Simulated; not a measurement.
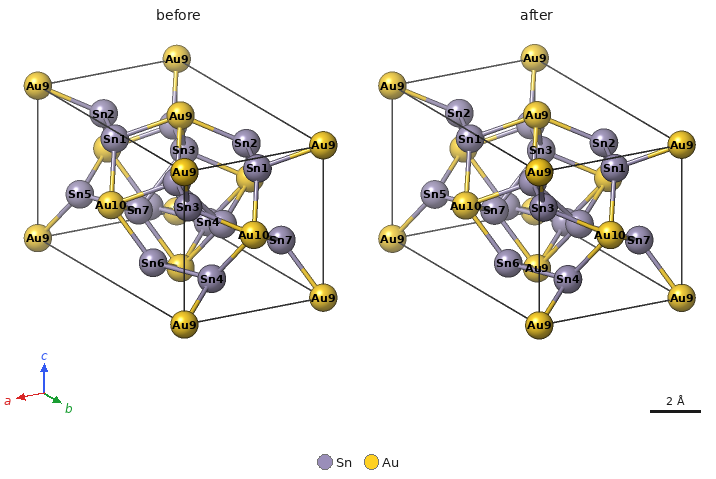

The structure of solid Sn4Au (built on the database_68 type) before (left) and after (right) a relaxation, at one scale.

A ball-and-stick model of the conventional cell (2 times the calculation's cell), seen from a free direction. Lengths and directions refer to the drawn axes.

Case: structure listed in a database for this formula (Ccce, No. 68).

These are results of DFT PBE, scalar-relativistic, plane waves, PAW, not measurements. Settings: plane-wave cutoff 420 eV; k-point mesh 8 × 8 × 6; occupations gaussian; smearing width 0.1 eV; no spin polarisation; cell and atoms relaxed; force threshold 0.01 eV/Å; at most 80 steps.

### What changed between the two?

After 3 accepted moves (4 points after the start) the energy has fallen by 5.9 meV per atom. The largest force component goes from 0.032 to 0.0042 eV/Å. Pressure: 1.97 GPa at the start and 0.00 GPa at the end. At 1 point the geometry stayed and the basis and grid were re-selected for the new cell (energy shift of 0.2 meV per atom at most each time). The largest moves relative to the cell, 0.011 Å, are those of Sn atoms. Au stays in place. The volume changes by +3.3 %, with a 6.494 → 6.657 Å (+2.5 %), b 11.966 → 11.993 Å (+0.2 %), c 6.567 → 6.600 Å (+0.5 %). Among the contacts that change: Au–Sn 2.900 → 2.940 Å, Sn–Sn 3.057 → 3.094 Å, Au–Sn 2.893 → 2.911 Å. The space group stays Ccce (No. 68).

Time and hardware: the PBE cell relaxation behind this (10 atoms in its input) took 5.2 min of wall time on one thread of Intel Xeon 6975P-C (Granite Rapids), with a peak memory of 1.5 GiB. The command was `dft run input.yaml --threads 1 --pin off --max-ram 2560MiB --backend cpu --events-out ev --progress --plain --runs-dir out`. The host was shared, and the program was a development build.
